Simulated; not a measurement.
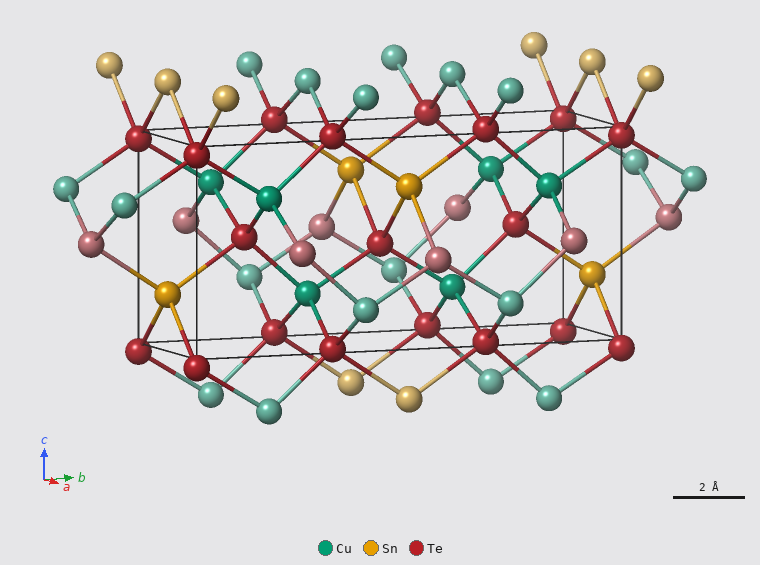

Figure 1. The structure as given in the input (ball-and-stick view of the cell 2 times as large as that of the calculation, set on its symmetry axes, seen slightly off an axis; neighbours outside the cell are drawn fainter). Near neighbours in the crystal (not all of them lie inside the picture): Cu has 4 Te at 2.59 to 2.60 Å; Sn has 4 Te at 2.82 to 2.89 Å; Te has 3 Cu at 2.59 to 2.60 Å and 1 Sn at 2.82 Å; Te has 2 Cu at 2.60 Å and 2 Sn at 2.89 Å.

**Single-point calculation, with input and output: Cu2SnTe3**

The run: single-point calculation of Cu2SnTe3 (6 atoms in the cell). Method and program: DFT PBE, spin-orbit coupling, plane waves, PAW.

The structure derives from a Materials Project entry. It belongs to a series of runs on one base structure; here: spin-orbit coupling: topological invariants.

## The input
```yaml
crystal:
  lattice:
    - [-2.2049552051, 6.546773609, 3.0568342843]
    - [2.2049552051, -6.546773609, 3.0568342843]
    - [2.2049552051, 6.546773609, -3.0568342843]
  atoms:
    - { symbol: Cu, position: [0.569143, 0.7394505, 0.8296925] }
    - { symbol: Cu, position: [0.909758, 0.7394505, 0.1703075] }
    - { symbol: Sn, position: [0.266153, 0.766153, 0.5] }
    - { symbol: Te, position: [0.69904, 0.01875, 0.68029] }
    - { symbol: Te, position: [0.33846, 0.01875, 0.31971] }
    - { symbol: Te, position: [0.959448, 0.959448, 0.0] }
basis:
  ecutwfc: 420
  ecutrho_ratio: 4
kpoints:
  mp_grid: { grid: [6, 6, 6] }
hamiltonian:
  xc: pbe
scf:
  occupations: { method: gaussian, width: 0.05 }
output:
  forces: true
  stress: true
  eigenvalues: true
  populations: true
  topological_invariants: true
magnetization:
  noncollinear: true
  spin_orbit: true
```

Run on 8 threads of AMD EPYC (Zen 5), 64 GiB of memory available, shared host.

Run as:
```bash
dft run input.yaml --threads 8 --pin off --max-ram 15360MiB --backend cpu --events-out ev --progress --plain --runs-dir out
```

## What the program printed
```
basis.fft_grid_basis auto: the FFT boxes are laid along the combinations [[1, 1, 0], [0, 1, 1], [0, 0, 1]] of the cell's own vectors, 6.114, 4.410 and 7.554 Å long. The dense box has 45×30×54 points. Along the cell's own vectors, as sized, it would have 54×54×54, 2.16 times as many. Of the 4 symmetry operations that the crystal satisfies within crystal.symmetry.tolerance (time reversal apart; of a slab, those that keep its plane) the dense box along the cell's own vectors carries 4, and the one as laid loses 3 of those. basis.fft_grid_basis: typed keeps the cell's own vectors: state it where this run's energies or levels are differenced outside the engine with another run's, or held beside a run that keeps those vectors.
band count auto-derived: 150 (N_el = 100.0; filled up to band 100; 120 without output.topological_invariants, output.pair_interaction, output.eigenstates.de_dk, output.active_space.bands or, under a hybrid functional, output.transmission)
Engine: dft, x86_64-unknown-linux-gnu
Pseudopotentials: kind: paw_fr
Pseudopotential: Cu, paw_fr, valence charge 19, recommended cutoff 420 eV (normal), Cu.paw#standard-fr
Pseudopotential: Sn, paw_fr, valence charge 14, recommended cutoff 420 eV (normal), Sn.paw#standard-fr
Pseudopotential: Te, paw_fr, valence charge 16, recommended cutoff 420 eV (normal), Te.paw#standard-fr
Functional definition: PBE
  parameter kappa = 0.804
  parameter beta = 0.06672455060314922
  exchange = pbe_x(kappa = kappa, mu = beta*pi^2/3)
  correlation = pbe_c(beta = beta)
non-collinear run that drives no moment, with spin-orbit: no starting moment large enough to seed its density (crystal.atoms[].spin), no starting occupations that ask for one, no magnetisation constraint and no magnetic field, so the semilocal B_xc is pinned to zero
Error: memory limit exceeded: the `pass consumer` phase of `topological invariants cells` needs 20.23 GiB against the run's memory maximum of 15.00 GiB; largest carriers: topological invariants frames 11.14 GiB, topological invariants cells 7.05 GiB, source scf state 0.71 GiB, topological invariants links 0.59 GiB, unmodelled-tail allowance 0.47 GiB; wavefunction blocks cannot be spilled: a non-self-consistent pass keeps every wavefunction block in memory
with nothing else changed it takes a maximum of at least 20.24 GiB, with nothing to spare, and 22.26 GiB leaves up to a tenth: --max-ram 22.26GiB where that set the maximum, else more of the term that did, and with no share typed, where 22.26 GiB is over 0.88 of the host's memory or its container's limit, a share of 0.88 or more that holds the maximum too (--max-ram-frac F), where one does; The budget is ten elevenths of this run's memory maximum, which was set by `override`, `--max-ram`. Only more of that lifts it, as far as the next of its terms, where there is one: `probe`, the memory found free on the host or within its container's limit (plus what this process already holds); `hard-limit-fraction`, `--max-ram-frac`'s share of the host's memory or its container's limit, at most the whole. Or run on fewer --threads (every phase holds memory for each worker), or reduce the deck (k-points, bands, cutoff, basis.xc_grid; a resume cannot: its deck is fixed); --dry-run prints the memory plan (there is none under scf.eigensolver.kind: dense, nor of a phonons: deck that is refused for the q-mesh of its integrals; under relax.cell it leaves out what runs after the relaxation; the manual's page Python interface lists what else it leaves out, under The engine at run.memory_plan())
```

## Outcome

- outcome: refused by the program
- space group (tolerance 0.01 Å): Imm2 (44)

The program refused the input: “memory limit exceeded: the `pass consumer` phase of `topological invariants cells` needs 20.23 GiB against the run's memory maximum of 15.00 GiB; largest carriers: topological invariants frames 11.14 GiB, topological invariants cells 7.05 GiB, source scf state 0.71 GiB, topological invariants links 0.59 GiB, unmodelled-tail allowance 0.47 GiB …”

Run time: the PBE single point with spin-orbit coupling behind this (6 atoms in its input) lasted 0.35 s of wall time on 8 threads of AMD EPYC 9R45 (Zen 5). The machine was shared, and the program was a development build.
